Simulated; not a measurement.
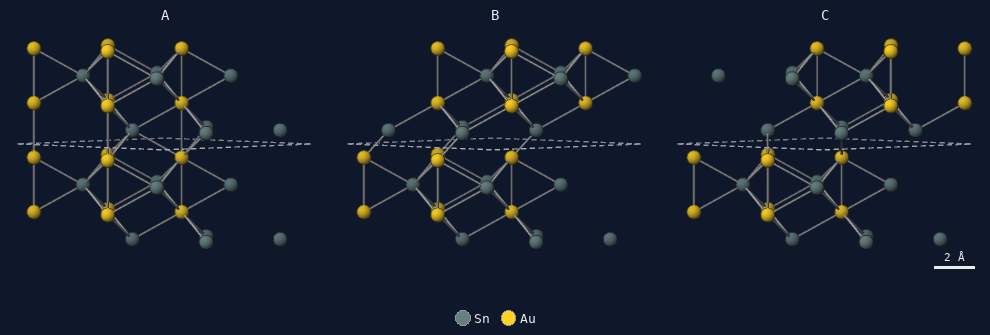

Frames of a one-coordinate scan of crystalline SnAu (P6_3/mmc). The picture is a ball-and-stick view of the layers on both sides of the dashed plane, seen from the side, nearly along that plane.

Theory: DFT PBEsol, scalar-relativistic, plane waves, PAW. Set-up: plane-wave cutoff 420 eV; k-point mesh 12 × 12 × 5; occupations gaussian; smearing width 0.15 eV; no spin polarisation. Energies (free energies at the smearing named) are counted from the relaxed crystal.

Which coordinate changes from frame to frame?

The crystal above a cut along the (0 0 1) plane of the conventional cell (between a plane of Au below and one of Sn above, 1.39 Å apart) is slid rigidly by fractions of an in-plane lattice vector 7.51 Å long (a generalised stacking fault). In the frames the slip is 0.00 (A), 0.50 (B), 0.833 (C). One cut stands in each cell, which starts 11.1 Å high; nothing is relaxed, and the dashed outline marks the cut. Their energies are 0 mJ/m², 8235 mJ/m², 647 mJ/m².

Run times: 5 of the runs behind this (PBEsol single point; inputs of 8 atoms) needed 31 s to 2.7 min of wall time each (median 2.5 min), on 2 threads of Arm Neoverse V1. The hosts were shared, and the program was a development build.
